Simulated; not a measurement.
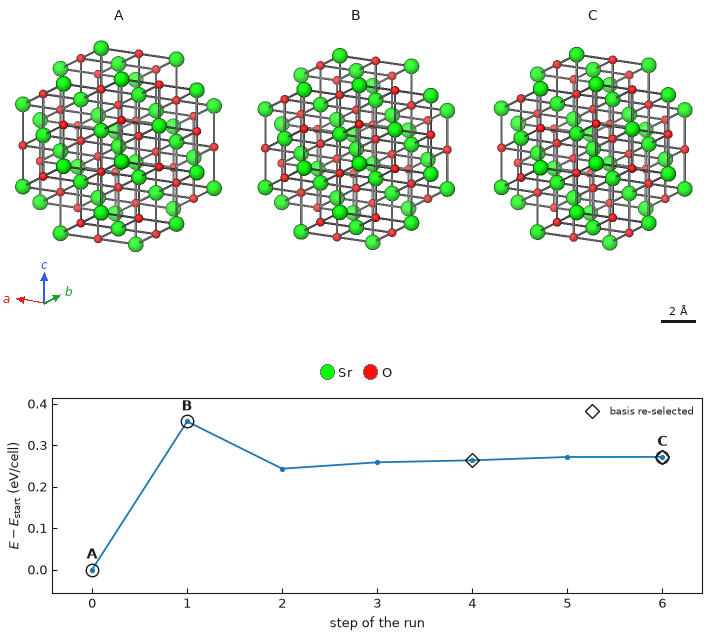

Frames of a relaxation of crystalline SrO (set up in Fm-3m), marked on the history of the run. Style: ball-and-stick. Shown: the conventional cell (4 times the calculation's cell), from a free direction. Lengths and directions refer to the drawn axes.

The run lets cell and atoms move.

Level of theory: Kohn-Sham DFT of a periodic cell, PBE, built-in PAW.

Input file:
```yaml
crystal:
  lattice:
    - [0.0, 2.5663, 2.5663]
    - [2.5663, 0.0, 2.5663]
    - [2.5663, 2.5663, 0.0]
  atoms:
    - { symbol: Sr, position: [0.5, 0.5, 0.5] }
    - { symbol: O, position: [0.0, 0.0, 0.0] }
hamiltonian:
  xc: pbe
  pseudopotentials: { kind: paw }
kpoints:
  mp_grid: { grid: [9, 9, 9] }
scf:
  occupations: { method: fermi_dirac, width: 0.05 }
output:
  forces: true
  stress: true
  eigenvalues: true
  write_density: true
  write_potential: true
  elf: true
  volumetric_format: npy
relax:
  f_tol: 0.01
  max_steps: 40
  cell: { stress_tol: 0.05, p_target: 20.0 }
```

Run as
```bash
dft run input.yaml --threads 2 --pin off --max-ram 5632MiB --backend cpu --events-out ev --progress --plain --runs-dir out
```

What happens along the run?

Answer. The atoms keep their places relative to the cell (all moves are under 0.005 Å). The volume changes by −12.0 %, with a = b = c 5.133 → 4.919 Å (−4.2 %). Some distances before and after: Sr–Sr 3.629 → 3.478 Å, O–Sr 2.566 → 2.460 Å. The space group stays Fm-3m (No. 225). The energy rises by 0.272 eV per cell of the calculation in 4 accepted moves (6 points after the start). With the target pressure of 20 GPa, the enthalpy E + pV changes by −0.233 eV per cell of the calculation. All forces vanish by symmetry, so only the cell relaxes. The pressure goes from 3.32 to 19.99 GPa. The SCF was repeated twice at an unchanged geometry on a basis and grid sized afresh for the cell, which shifted the energy by 4.8 meV per cell of the calculation at most. Energy changes below include the shifts from bases selected anew. From step 0 to 1: volume −13.9 %, energy +0.357 eV per cell of the calculation. From step 1 to 6: volume +2.3 %, energy −85.5 meV per cell of the calculation.

```tsv
step	E − E(0), meV/atom	pressure, GPa	volume, Å³/atom	note
0	0.00	3.32	16.901	
1	178.60	24.31	14.548	
2	121.66	19.26	14.976	
3	129.36	19.97	14.912	
4	131.78	19.62	14.912	same geometry, new basis
5	135.76	20.00	14.879	
6	135.87	19.99	14.879	same geometry, new basis
```

The PBE cell relaxation behind this (2 atoms in its input) needed 5.3 s (wall time) on 2 threads of Intel Xeon Platinum 8259CL (Skylake/Cascade Lake), with a peak memory of 0.37 GiB. The host was shared with other jobs. The program was a development build.
